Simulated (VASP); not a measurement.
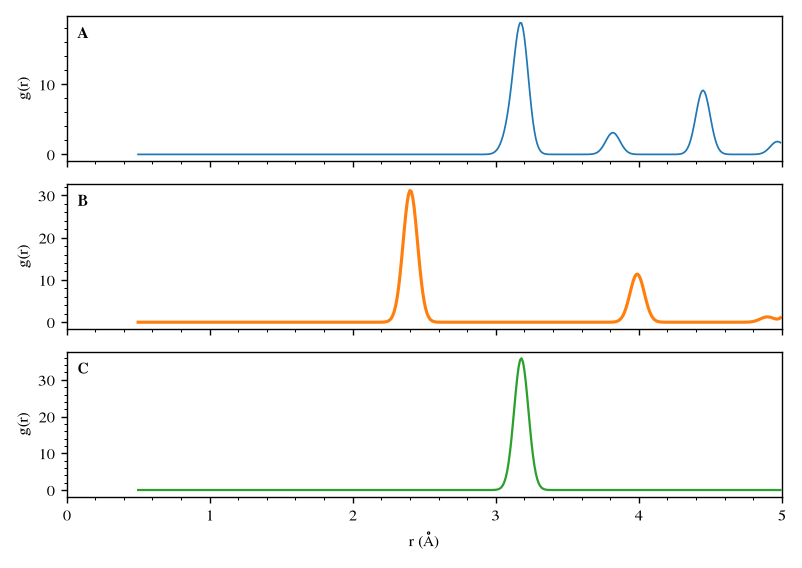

Element-resolved g(r), computed from the atomic positions of MoS2, each distance broadened by a Gaussian of σ = 0.05 Å. Structure used: a cell listed in the Materials Project, as set up for an electronic-structure calculation.

```cif
data_structure
_symmetry_space_group_name_H-M 'P-3m1'
_symmetry_Int_Tables_number 164
_cell_length_a 3.1845
_cell_length_b 3.1845
_cell_length_c 21.6705
_cell_angle_alpha 90.000
_cell_angle_beta 90.000
_cell_angle_gamma 120.000
_cell_volume 190.32
loop_
_atom_site_label
_atom_site_type_symbol
_atom_site_symmetry_multiplicity
_atom_site_Wyckoff_symbol
_atom_site_fract_x
_atom_site_fract_y
_atom_site_fract_z
_atom_site_occupancy
Mo1 Mo 2 d 0.33333 0.66667 0.85116 1
S1 S 2 d 0.66667 0.33333 0.77963 1
S2 S 2 d 0.33333 0.66667 0.07725 1
```

Assign each lettered curve to its atom pair.

panel A is S–S (first distance 3.10 Å); panel B is Mo–S (first distance 2.40–2.41 Å); panel C is Mo–Mo (first distance 3.18 Å).

Tabulate the first and second shells, merging distances less than 0.12 Å apart and averaging over sites.

```tsv
pair	first shell (Å)	neighbours in it	second shell (Å)	neighbours in the second
S–S	3.10–3.18	7 S per S	3.82	1.5
Mo–S	2.40–2.41	6 S per Mo	3.99	6
Mo–Mo	3.18	6 Mo per Mo	beyond the range	–
```

Cost: the PBE single point behind this (6 atoms in its input) needed 2.7 min of wall time on one MPI rank of Intel Xeon Platinum 8488C (Sapphire Rapids). Command: `mpirun -np 1 vasp_std > vasp.out`. The host was shared, so the time is rough.
